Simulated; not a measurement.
System: BN, space group F-43m (No. 216).

The given structure:
```yaml
crystal:
  lattice:
    - [0.00000, 1.80281, 1.80281]
    - [1.80281, 0.00000, 1.80281]
    - [1.80281, 1.80281, 0.00000]
  atoms:
    - { symbol: B, position: [0.00000, 0.00000, 0.00000] }
    - { symbol: N, position: [0.75000, 0.75000, 0.75000] }
```

Calculation: plane-wave density functional theory, PAW datasets, Gaussian smearing 0.05 eV: equation of state, the given zero-pressure cell scaled in volume with shape and atoms relaxed (as far as symmetry leaves them free). Level: PBEsol, no spin polarisation. The state reached is without moments.

- exact exchange fraction: 0
- fraction rule: fixed
- exchange screening: 0 1/Å
- wave cutoff: 420 eV
- k mesh: 12×12×12

V(given) is 5.86 Å³/atom.

Predict the energy above the given cell and pressure against V/V(given). The V/V(given) takes the values 0.96, 0.98, 1.00, 1.02, 1.04.

The energy above the given cell is 12.08 meV/atom at V/V(given) 0.96 and 10.59 meV/atom at 1.04; the lowest computed point is at V/V(given) 1.00 (0.00 meV/atom), and no other minimum shows. The pressure falls from 16.97 GPa at V/V(given) 0.96 to −14.05 GPa at 1.04, and changes sign near 1.00. The bulk modulus is 386 GPa. The bulk modulus pressure slope is 3.93.

```json
{"V/V(given)": "0.96", "energy above the given cell (meV/atom)": "12.08", "pressure (GPa)": "16.97"}
{"V/V(given)": "0.98", "energy above the given cell (meV/atom)": "2.93", "pressure (GPa)": "8.10"}
{"V/V(given)": "1.00", "energy above the given cell (meV/atom)": "0.00", "pressure (GPa)": "0.02"}
{"V/V(given)": "1.02", "energy above the given cell (meV/atom)": "2.75", "pressure (GPa)": "-7.35"}
{"V/V(given)": "1.04", "energy above the given cell (meV/atom)": "10.59", "pressure (GPa)": "-14.05"}
```

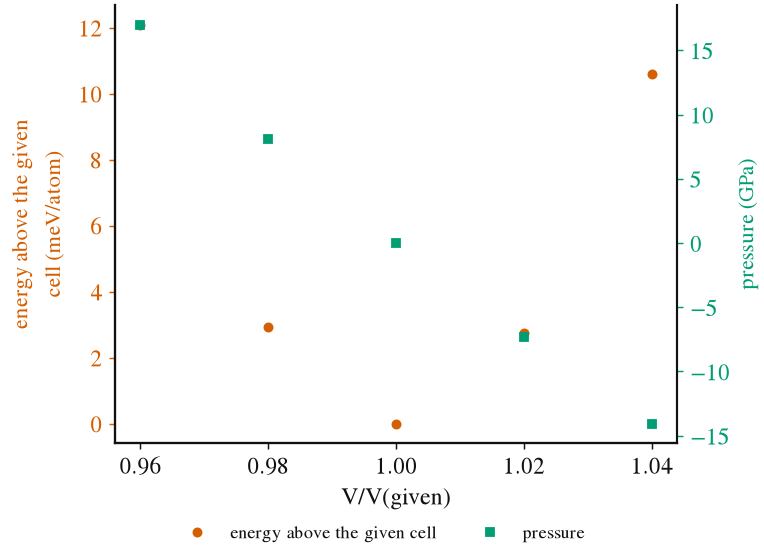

Run times: 5 of the runs behind this (PBEsol single point; inputs of 2 atoms) took 0.39 s of wall time each, on 4 threads of Arm Neoverse V1. Launch command: `dft run input.yaml --threads 4 --pin off --max-ram 8192MiB --backend cpu --events-out ev --progress --plain --runs-dir out`. The hosts were shared, and the program was a development build.
